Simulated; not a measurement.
YSi7O16 (cell charge −1, with a compensating background) (cell with a defect)

The calculation's input:

```
crystal:
  lattice:
    - [-5.0262973975, 5.0262973975, 0.0]
    - [5.0262973975, 5.0262973975, 0.0]
    - [0.0, 0.0, -7.3717410235]
  atoms:
    - { symbol: "Y", position: [0.5, 0.0, 0.5] }
    - { symbol: Si, position: [1.0, 0.0, 0.0778768409] }
    - { symbol: Si, position: [1.0, 0.5, 0.5] }
    - { symbol: Si, position: [0.5, 0.5, -0.0778768409] }
    - { symbol: Si, position: [0.7146228539, 0.2983073554, 0.2328445154] }
    - { symbol: Si, position: [0.2016926446, 0.2146228539, 0.7671554846] }
    - { symbol: Si, position: [0.2853771461, 0.7016926446, 0.2328445154] }
    - { symbol: Si, position: [0.7983073554, 0.7853771461, 0.7671554846] }
    - { symbol: O, position: [0.521743252, 0.2399247576, 0.3311419015] }
    - { symbol: O, position: [0.1001670537, 0.16699207, 0.9602129907] }
    - { symbol: O, position: [0.1718804, 0.5579107927, 0.3666209615] }
    - { symbol: O, position: [0.6078122263, 0.6560683033, 0.7968916455] }
    - { symbol: O, position: [0.66699207, 0.3998329463, 0.0397870093] }
    - { symbol: O, position: [0.0579107927, 0.3281196, 0.6333790385] }
    - { symbol: O, position: [0.1560683033, 0.8921877737, 0.2031083545] }
    - { symbol: O, position: [0.7399247576, 0.978256748, 0.6688580985] }
    - { symbol: O, position: [0.8439316967, 0.1078122263, 0.2031083545] }
    - { symbol: O, position: [0.2600752424, 0.021743252, 0.6688580985] }
    - { symbol: O, position: [0.33300793, 0.6001670537, 0.0397870093] }
    - { symbol: O, position: [0.9420892073, 0.6718804, 0.6333790385] }
    - { symbol: O, position: [0.8281196, 0.4420892073, 0.3666209615] }
    - { symbol: O, position: [0.3921877737, 0.3439316967, 0.7968916455] }
    - { symbol: O, position: [0.478256748, 0.7600752424, 0.3311419015] }
    - { symbol: O, position: [0.8998329463, 0.83300793, 0.9602129907] }
  host:
    lattice:
      - [-2.5131486988, 2.5131486988, 3.6858705117]
      - [2.5131486988, -2.5131486988, 3.6858705117]
      - [2.5131486988, 2.5131486988, -3.6858705117]
    atoms:
      - { symbol: Si, position: [0.0, 0.0, 0.0] }
      - { symbol: Si, position: [0.75, 0.25, 0.5] }
      - { symbol: O, position: [0.375, 0.217478609, 0.342478609] }
      - { symbol: O, position: [0.967478609, 0.625, 0.842478609] }
      - { symbol: O, position: [0.782521391, 0.125, 0.157521391] }
      - { symbol: O, position: [0.875, 0.032521391, 0.657521391] }
total_charge: -1
basis:
  ecutwfc: 420
  xc_grid: 2
kpoints:
  mp_grid: { grid: [2, 2, 2], shift: [0.5, 0.5, 0.5] }
hamiltonian:
  xc: pbe
scf:
  occupations: { method: gaussian, width: 0.02 }
output:
  forces: true
  stress: false
  eigenvalues: true
  charged_corrections:
    defect_position: [0.5, 0.0, 0.5]
    epsilon: [[3.8795, 0.0, 0.0], [0.0, 3.8795, 0.0], [0.0, 0.0, 4.0911]]
  write_density: true
  write_potential: true
  elf: true
  volumetric_format: npy
relax:
  adjacent_minimum: "off"
  f_tol: 0.03
  max_steps: 40
```

Command:

```sh
dft run input.yaml --threads 8 --pin off --max-ram 16384MiB --backend cpu --events-out ev --progress --plain --runs-dir out
```

The fields are those of the run's last geometry, not of the input's.

Method: DFT PBE, scalar-relativistic, plane waves, PAW.

Core electrons are frozen (PAW), and the valence fields are smoothed inside the atomic spheres.

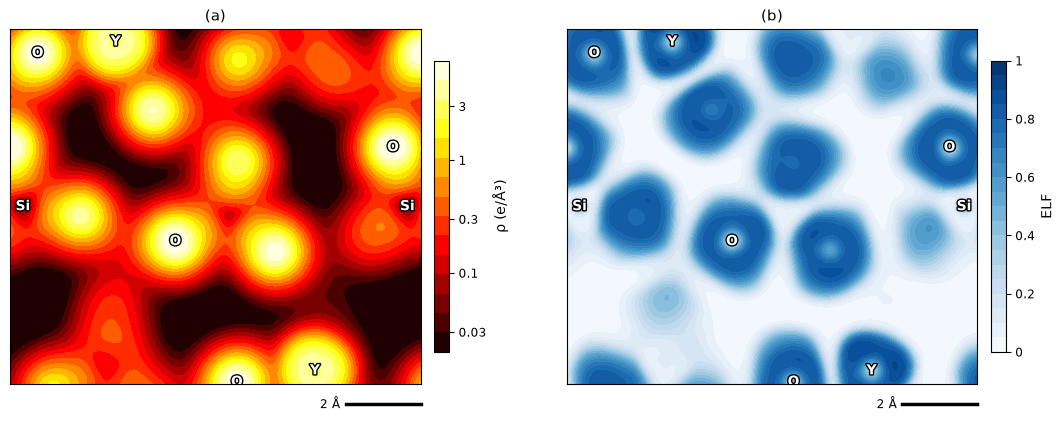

Figure 1. (a) valence charge density (pseudo); (b) ELF on the (111) plane of the calculation cell.

> Read the bonding off the picture.

Atoms in the plane: Y, Si and O. Atoms just off the plane (Si, 0.3 Å away and O, 0.3 Å away) can leave unmarked features too. Si–O (1.62 Å): ρ at the midpoint is about 1.2 e/Å³; the ELF peaks at about 0.85 between the atoms; a short, strongly polar bond. Y–O (2.11 Å): the density is about 0.64 e/Å³ at the midpoint; the ELF peaks at about 0.85 in the valence shell of O, 0.6 Å from its nucleus, and drops to about 0.20 between the two atoms: an ionic contact with no shared pair. Between the atoms the lowest density in this plane is 0.003 e/Å³. The ELF also peaks beside O, away from the bonds: lone-pair regions. The features right at Y lie inside the PAW spheres, where the map follows smoothed inner orbitals and isn't to be read closely.

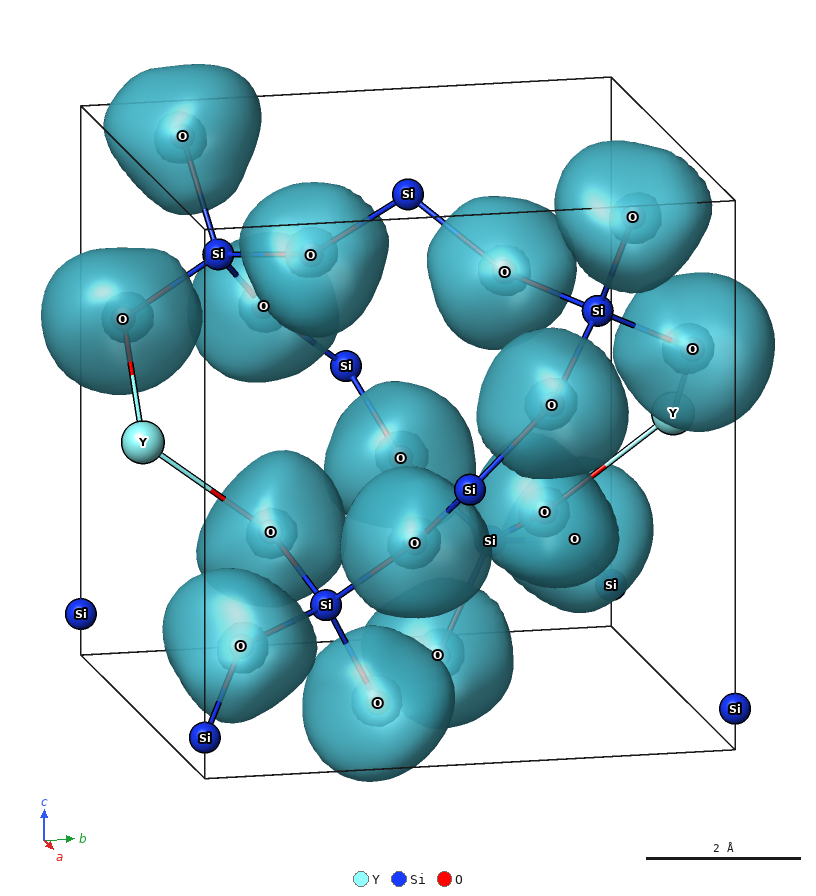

Figure 2. Isosurface of the electron localisation function at 0.65 (cyan), seen slightly off an axis. Only the valence region is drawn (cores and ρ < 0.01 e/Å³ removed). Sticks mark near contacts.

> What do the ELF domains correspond to?

The ELF exceeds this value in 16 regions on O in which the atom's valence shell and bonds are merged, counted in one cell of 24 atoms. Regions shared between cells count once. Along the contacts the grid gives the following. Si–O (1.59 Å): the ELF peaks at about 0.85 between the atoms, as expected for a polar covalent bond.

> Metal or insulator at this level of theory?

It is gapped, with a Kohn–Sham gap of 5.9 eV on the k-point mesh, an upper bound to the gap of this method.

The PBE relaxation behind this (24 atoms in its input) needed 5.8 s of wall time on 8 threads of Arm Neoverse V2, with a peak memory of 0.55 GiB. The machine was shared, and the program was a development build.
